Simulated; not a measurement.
The compound is NaI (space group Fm-3m, No. 225), taken as the geometry relaxed with DFT, r2SCAN, plane waves, PAW.

```
Na I
1.0
     6.45936    0.00000    0.00000
     0.00000    6.45936    0.00000
     0.00000    0.00000    6.45936
Na I
4 4
Direct
  0.00000 0.00000 0.00000
  0.00000 0.50000 0.50000
  0.50000 0.00000 0.50000
  0.50000 0.50000 0.00000
  0.50000 0.00000 0.00000
  0.50000 0.50000 0.50000
  0.00000 0.00000 0.50000
  0.00000 0.50000 0.00000
```

Bonds are taken as I–Na below 3.6 Å; no other contact counts. Atoms with one bond or none are removed and atoms with two bonds are replaced by edges, until no such atom is left.

Derive the underlying net.

The result is a uninodal 6-connected, three-periodic net: Na and I are 6-connected nodes. It is the pcu net, known from NaCl, ReO3 and the B-X framework of perovskite. It is a single net, without interpenetration.

```json
{"node": "Na and I", "links": "6", "point symbol": "4^12.6^3", "coordination sequence": "6 18 38 66 102 146 198 258"}
```

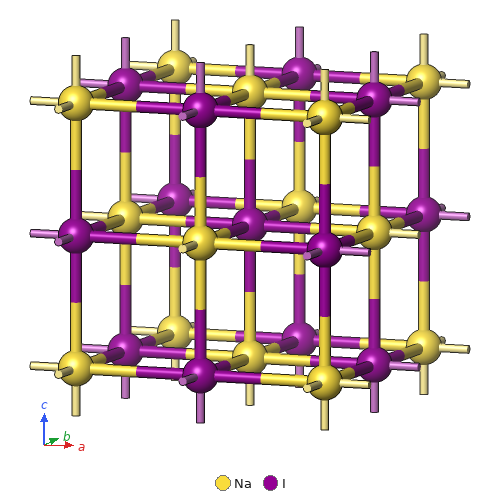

Nodes are coloured by element. Edges to nodes outside the piece are drawn as stubs.

The r2SCAN relaxation behind this (2 atoms in its input) took 6.3 s of wall time on 2 threads of AMD EPYC 7R13 (Zen 3), with a peak memory of 0.68 GiB. Launch command: `dft run input.yaml --threads 2 --pin off --max-ram 29491MiB --backend cpu --events-out ev --progress --plain --runs-dir out`. The host was shared, and the program was a development build.
